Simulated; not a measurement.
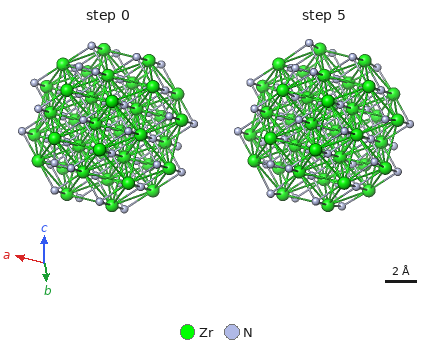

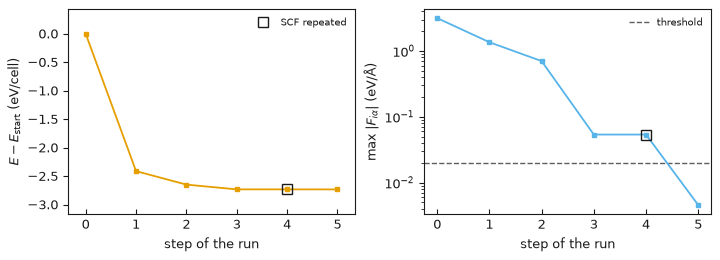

First and last geometry of a relaxation of a defect cell of composition Zr8N9, with the history of the run. Style: ball-and-stick. Shown: the atoms within 5.8 Å of the atom that moves most (axes of the larger cell on standard axes (3 times the calculation's cell) (origin shifted)), from a free direction.

Case: N interstitial, charge +0, atoms relaxed.

Theory: DFT PBE, scalar-relativistic, plane waves, PAW. (plane-wave cutoff 420 eV; k-point mesh 4 × 4 × 4; occupations gaussian; smearing width 0.1 eV; no spin polarisation; atoms relaxed in a fixed cell; force threshold 0.02 eV/Å; at most 60 steps)

Question: Did the run converge, and what did it change?

Answer: It converged. After 4 accepted moves (5 points after the start) the energy has fallen by 2.734 eV per cell of the calculation. Largest force component: 3.2 eV/Å at the start, 0.0046 eV/Å at the end. 1 step only repeated the SCF at the same geometry. The largest moves, 0.25 Å, are those of N atoms. By element the largest moves are N 0.25 Å, Zr 0.02 Å. The lattice vectors keep their values. Among the contacts that change: N–Zr 2.297 → 2.455 Å, N–Zr 2.297 → 2.154 Å, N–Zr 1.868 → 1.999 Å, N–Zr 2.046 → 1.999 Å. Among the angles between lasting bonds that change: Zr–N–Zr 180.0° → 170.3°, Zr–N–Zr 90.0° → 97.0°, Zr–N–Zr 90.0° → 83.4°.

| step | E − E(0), meV/atom | largest force component, eV/Å | note |
| --- | --- | --- | --- |
| 0 | 0.00 | 3.1695 |  |
| 1 | -141.93 | 1.3621 |  |
| 2 | -155.86 | 0.7042 |  |
| 3 | -160.77 | 0.0538 |  |
| 4 | -160.77 | 0.0538 | same geometry, SCF repeated |
| 5 | -160.82 | 0.0046 |  |

Limits of the set-up: the cell has an odd number of electrons but was run without spin polarisation; the periodic images lie only 6.5 Å apart, so the values are limited by the cell's size.

Run time: a run of the PBE relaxation behind this (17 atoms in its input) took 68 s (wall time) on 4 threads of Intel Xeon Platinum 8581C (Emerald Rapids), with a peak memory of 1.1 GiB. Command: `dft run input.yaml --threads 4 --pin off --max-ram 8192MiB --backend cpu --events-out ev --progress --plain --runs-dir out`. The host was shared, so the time is rough. The program was a development build.
